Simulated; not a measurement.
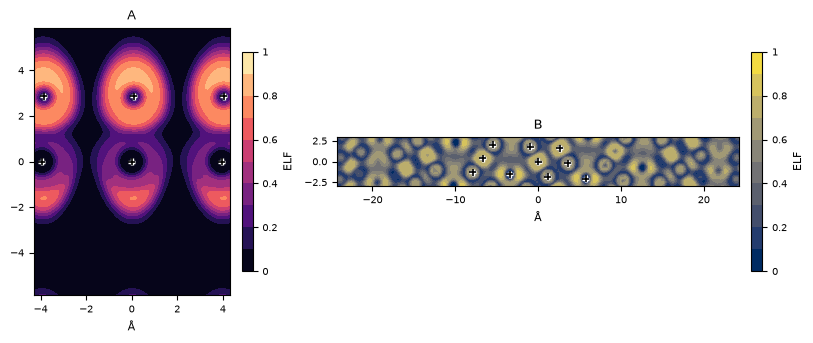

The ELF of 2 systems, each on a plane through atoms (crosses mark nuclei in the plane).

Computed with DFT LDA, scalar-relativistic, plane waves, PAW.

System 1: Ti5Al2C3, the (111) plane of the conventional cell. Space group R-3m; a structure from a database of computed crystals, not necessarily the ambient phase; computed without spin polarisation.

```
Ti Al C
1.0
     3.02257    0.00000    0.00000
    -1.51129    2.61763    0.00000
     0.00000    0.00000   47.77623
Ti Al C
15 6 9
Direct
  0.33333 0.66667 0.16667
  0.00000 0.00000 0.50000
  0.66667 0.33333 0.83333
  0.66667 0.33333 0.11787
  0.33333 0.66667 0.45120
  0.00000 0.00000 0.78454
  0.66667 0.33333 0.02360
  0.33333 0.66667 0.35693
  0.00000 0.00000 0.69026
  0.00000 0.00000 0.30974
  0.66667 0.33333 0.64307
  0.33333 0.66667 0.97640
  0.00000 0.00000 0.21546
  0.66667 0.33333 0.54880
  0.33333 0.66667 0.88213
  0.33333 0.66667 0.26277
  0.00000 0.00000 0.59610
  0.66667 0.33333 0.92944
  0.33333 0.66667 0.07056
  0.00000 0.00000 0.40390
  0.66667 0.33333 0.73723
  0.66667 0.33333 0.19327
  0.33333 0.66667 0.52661
  0.00000 0.00000 0.85994
  0.00000 0.00000 0.14006
  0.66667 0.33333 0.47339
  0.33333 0.66667 0.80673
  0.00000 0.00000 0.00000
  0.66667 0.33333 0.33333
  0.33333 0.66667 0.66667
```

System 2: SnSe, the (010) plane of the conventional cell. Space group P1; a structure from a database of computed crystals, not necessarily the ambient phase; changed on purpose from its base cell (all atoms moved at random (sigma 0.06 A a component), cell strained at random (sigma 0.03)); not relaxed (largest force 0.6 eV/Å).

```yaml
crystal:
  lattice:
    - [0.02011, 3.94840, -0.00983]
    - [4.13252, 0.02011, -0.05411]
    - [0.14180, 0.02577, -11.04705]
  atoms:
    - { symbol: Sn, position: [0.01571, 0.49987, 0.62179] }
    - { symbol: Sn, position: [0.48445, 0.99929, 0.37165] }
    - { symbol: Se, position: [0.99567, 0.50116, 0.37616] }
    - { symbol: Se, position: [0.50417, 0.99967, 0.63041] }
```

Question: Which map belongs to which system?

Answer: Panel A is system 2, SnSe: the plane holds Sn and Se. Sn–Se (2.86 Å): the ELF is about 0.50 at the midpoint and 0.25 at its lowest between the atoms. Panel B is system 1, Ti5Al2C3: the plane holds Ti, Al and C. Ti–C (2.04 Å): the ELF peaks at about 0.75 in the valence shell of C, 0.7 Å from its nucleus, and is about 0.30 at the midpoint.

Wall times: LDA single point (4 atoms), 33 s on 2 threads of Intel Xeon at 2.7 GHz; LDA cell relaxation (10 atoms), 92 s on 4 threads of Intel Xeon Platinum 8375C (Ice Lake). Launch command of the longer: `dft run input.yaml --threads 4 --pin off --max-ram 12288MiB --backend cpu --events-out ev --progress --plain --runs-dir out`. Each time covers all that its run computed. The hosts were shared, so the times are rough. The program was a development build.
